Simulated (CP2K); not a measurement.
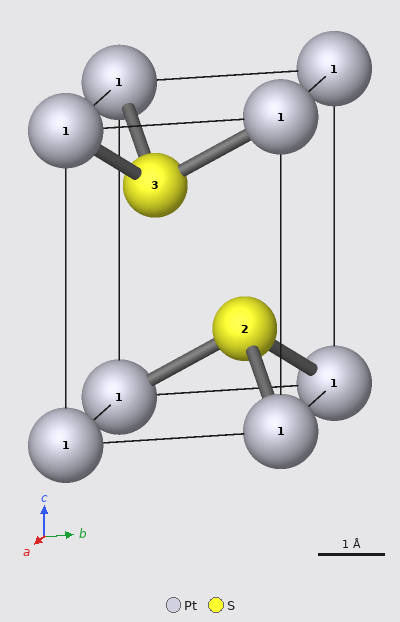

The input geometry (ball-and-stick view of the cell of the calculation, seen slightly off an axis; atoms are numbered from 1 in the order of the input).

# Single-point calculation of PtS₂

- system: PtS₂ (P-3m1, 3 atoms in the cell)
- method: DFT, PBE, Gaussian and plane waves, basis SZV-MOLOPT-SR-GTH, GTH potentials (CP2K 2026.2)

The structure derives from an entry of the Crystallography Open Database. The geometry comes from this level: r2scan-rvv10 (a point of a series of volumes). It belongs to a series of runs on one base structure; here: volume -12%.

## What the program printed
```
5qokfy

 CP2K| version string:                                       CP2K version 2026.2
 CP2K|            -lib tblite libvori libbqb
 CP2K| Input file name                                                   run.inp

 GLOBAL| Force Environment number                                              1
 GLOBAL| Cholesky decomposition library                                ScaLAPACK
 GLOBAL| Direct generalized diagonalization requested                          F
 GLOBAL| Matrix multiplication library                                 ScaLAPACK

 GENERATE|  Preliminary Number of Bonds generated:                             0
 GENERATE|  Achieved consistency in connectivity generation.

 *******************************************************************************
 *******************************************************************************
 **                                                                           **
 **     #####                         ##              ##                      **
 **    ##   ##            ##          ##              ##                      **
 **   ##     ##                       ##            ######                    **
 **   ##     ##  ##   ##  ##   #####  ##  ##   ####   ##    #####    #####    **
 **   ##     ##  ##   ##  ##  ##      ## ##   ##      ##   ##   ##  ##   ##   **
 **   ##  ## ##  ##   ##  ##  ##      ####     ###    ##   ######   ######    **
 **    ##  ###   ##   ##  ##  ##      ## ##      ##   ##   ##       ##        **
 **     #######   #####   ##   #####  ##  ##  ####    ##    #####   ##        **
 **           ##                                                    ##        **
 **                                                                           **
 **                                                ... make the atoms dance   **
 **                                                                           **
 **                      J. Chem. Phys. 152, 194103 (2020)                    **
 **                                                                           **
 *******************************************************************************

 *** available. The full set of unoccupied MOs will be used. Use           ***
 *** 'ADDED_MOS -1' to always use all available MOs and to get rid of this ***
 *** warning.                                                              ***

 TOTAL NUMBERS AND MAXIMUM NUMBERS

  Total number of            - Atomic kinds:                                   2
                             - Atoms:                                          3
                             - Shell sets:                                     3
                             - Shells:                                         8
                             - Primitive Cartesian functions:                 14
                             - Cartesian basis functions:                     19
                             - Spherical basis functions:                     18

  Maximum angular momentum of- Orbital basis functions:                        2
                             - Local part of the GTH pseudopotential:          2
                             - Non-local part of the GTH pseudopotential:      5

 SCF PARAMETERS         Density guess:                                    ATOMIC
                        --------------------------------------------------------
                        max_scf:                                              80
                        max_scf_history:                                       0
                        max_diis:                                              4
                        --------------------------------------------------------
                        eps_scf:                                        1.00E-06
                        eps_scf_history:                                0.00E+00
                        eps_diis:                                       1.00E-01
                        eps_eigval:                                     1.00E-05
                        --------------------------------------------------------
                        level_shift [a.u.]:                             0.000000
                        added MOs                                         3    0
                        --------------------------------------------------------
                        Mixing method:                            BROYDEN_MIXING
                                                charge density mixing in g-space
                        --------------------------------------------------------
                        Smear method:                                FERMI_DIRAC
                        Electronic temperature [K]:                        232.0
                        Electronic temperature [a.u.]:                  7.35E-04
                        Accuracy threshold:                             1.00E-10
                        --------------------------------------------------------
                        No outer SCF

 Extrapolation method: initial_guess

 Number of electrons:                                                         30
 Number of occupied orbitals:                                                 15
 Number of molecular orbitals:                                                18

 Number of orbital functions:                                                 18
 Number of independent orbital functions:                                     18

 SCF WAVEFUNCTION OPTIMIZATION

  ------------------------------------------------------------------------------
     1 NoMix/Diag. 0.30E+00    0.2     0.54030459      -140.4636779773 -1.40E+02
     2 Broy./Diag. 0.30E+00    0.2     0.05540017      -140.6242222266 -1.61E-01
     3 Broy./Diag. 0.30E+00    0.2     0.04085506      -140.2858966361  3.38E-01
     4 Broy./Diag. 0.30E+00    0.2     0.01451011      -140.1218643945  1.64E-01
     5 Broy./Diag. 0.30E+00    0.3     0.00188400      -140.1451426842 -2.33E-02
     6 Broy./Diag. 0.30E+00    0.3     0.00092436      -140.1490876769 -3.94E-03
     7 Broy./Diag. 0.30E+00    0.3     0.00006167      -140.1459055614  3.18E-03
     8 Broy./Diag. 0.30E+00    0.3     0.00006723      -140.1448517144  1.05E-03
     9 Broy./Diag. 0.30E+00    0.2     0.00002598      -140.1446073850  2.44E-04
    10 Broy./Diag. 0.30E+00    0.2     0.00000126      -140.1446852686 -7.79E-05
    11 Broy./Diag. 0.30E+00    0.2     0.00000244      -140.1446483984  3.69E-05
    12 Broy./Diag. 0.30E+00    0.2     0.00000045      -140.1446430268  5.37E-06

  *** SCF run converged in    12 steps ***

  Electronic density on regular grids:        -29.9999999975        0.0000000025
  Core density on regular grids:               29.9999999976       -0.0000000024
  Total charge density on r-space grids:        0.0000000002
  Total charge density g-space grids:           0.0000000002

  Overlap energy of the core charge distribution:               0.00000000515248
  Self energy of the core charge distribution:               -231.15653223070930
  Core Hamiltonian energy:                                     55.00940049643260
  Hartree energy:                                              52.86400442983766
  Exchange-correlation energy:                                -16.86151572750697
  Electronic entropic energy:                                  -0.00000000000030
  Fermi energy:                                                 0.47139345915833

  Total energy:                                              -140.14464302679386
  Total energy (extrapolated to T->0):                       -140.14464302679372

 ENERGY| Total FORCE_EVAL ( QS ) energy [hartree]           -140.144641841462885

 FORCES| Atomic forces [hartree/bohr]
 FORCES|   Atom     x               y               z               |f|
 FORCES|      1 -2.44412317E-14  1.04608263E-06 -3.55868093E-08   1.04668777E-06
 FORCES|      2  8.95922293E-09 -1.63630848E-07  8.24244269E-02   8.24244269E-02
 FORCES|      3 -8.95920633E-09 -8.82463955E-07 -8.24243914E-02   8.24243914E-02
 FORCES| Sum    -7.84498624E-15 -1.21762941E-11 -3.13303133E-11
 FORCES| Total atomic force                                       3.36132523E-11

 STRESS| Analytical stress tensor [bar]
 STRESS|                        x                   y                   z
 STRESS|      x        5.19751634455E+05   3.55965609497E-02   2.79104390570E-02
 STRESS|      y        3.55965609497E-02   5.19759009606E+05   1.94821491434E+00
 STRESS|      z        2.79104390570E-02   1.94821491434E+00   3.87202183924E+05
 STRESS| 1/3 Trace                                             4.75570942662E+05
 STRESS| Determinant                                           1.04600964269E+17

 STRESS| Eigenvectors and eigenvalues of the analytical stress tensor [bar]
 STRESS|                        1                   2                   3
 STRESS| Eigenvalues   3.87202183895E+05   5.19751634284E+05   5.19759009806E+05
 STRESS|      x          -0.000000210562      0.999988352934      0.004826385371
 STRESS|      y          -0.000014697205     -0.004826385374      0.999988352826
 STRESS|      z           0.999999999892      0.000000139625      0.000014698051
```

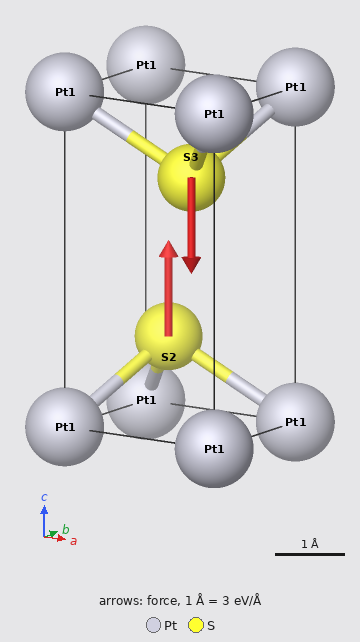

Forces on the atoms as red arrows (ball-and-stick view of the cell of the calculation, seen slightly off an axis; atoms are numbered from 1 in the order of the input). The largest act on S2, S3 (4.24 eV/Å). The geometry is not a stationary point of this energy.

The run was set up as follows.

## Input file
```
&GLOBAL
 PROJECT run
 RUN_TYPE ENERGY_FORCE
 PRINT_LEVEL LOW
&END GLOBAL
&FORCE_EVAL
 METHOD QS
 STRESS_TENSOR ANALYTICAL
 &DFT
  BASIS_SET_FILE_NAME BASIS_MOLOPT
  POTENTIAL_FILE_NAME GTH_POTENTIALS
  &QS
   EXTRAPOLATION USE_GUESS
  &END QS
  &MGRID
   CUTOFF 350
   REL_CUTOFF 50
  &END MGRID
  &XC
   &XC_FUNCTIONAL PBE
   &END XC_FUNCTIONAL
  &END XC
  &KPOINTS
   SCHEME MONKHORST-PACK 5 5 5
   SYMMETRY F
   FULL_GRID F
  &END KPOINTS
  &SCF
   ADDED_MOS 9
   EPS_SCF 1e-6
   MAX_SCF 80
   &DIAGONALIZATION
   &END DIAGONALIZATION
   &MIXING
    METHOD BROYDEN_MIXING
    ALPHA 0.3
   &END MIXING
   &SMEAR
    METHOD FERMI_DIRAC
    ELECTRONIC_TEMPERATURE [K] 232
   &END SMEAR
   &PRINT
    &ITERATION_INFO
    &END ITERATION_INFO
   &END PRINT
  &END SCF
 &END DFT
 &SUBSYS
  &CELL
   A 3.40442273 0.00000000 0.00000000
   B -1.70221136 2.94831657 0.00000000
   C -0.00000000 0.00000000 4.90912645
  &END CELL
  &COORD
   SCALED
   Pt 0.00000000 -0.00000000 -0.00000000
   S 0.33333333 0.66666667 0.23925422
   S 0.66666667 0.33333333 0.76074578
  &END COORD
  &KIND Pt
   BASIS_SET SZV-MOLOPT-SR-GTH
   POTENTIAL GTH-PBE
  &END KIND
  &KIND S
   BASIS_SET SZV-MOLOPT-SR-GTH
   POTENTIAL GTH-PBE
  &END KIND
 &END SUBSYS
 &PRINT
  &STRESS_TENSOR
  &END STRESS_TENSOR
  &FORCES
  &END FORCES
 &END PRINT
&END FORCE_EVAL
```

Launch command:
```bash
cp2k.psmp -i run.inp
```

## Key numbers

| quantity | value |
| --- | --- |
| outcome | converged |
| space group (tolerance 0.01 Å) | P-3m1 (164) |
| free energy | −3813.5299 eV |
| pressure | 47.56 GPa |
| largest force (length of the vector) | 4.238 eV/Å |
| hardware | 2 threads of Arm Neoverse V1, 24 GiB of memory available, shared host |
| wall time | 3.8 s (CPU time 6.7 s) |
| peak memory | 0.2 GiB |

## Notes

Spin–orbit coupling is left out, which matters for Pt. The cell is under a pressure of 48 GPa at this level, so it is not at its volume of zero pressure.
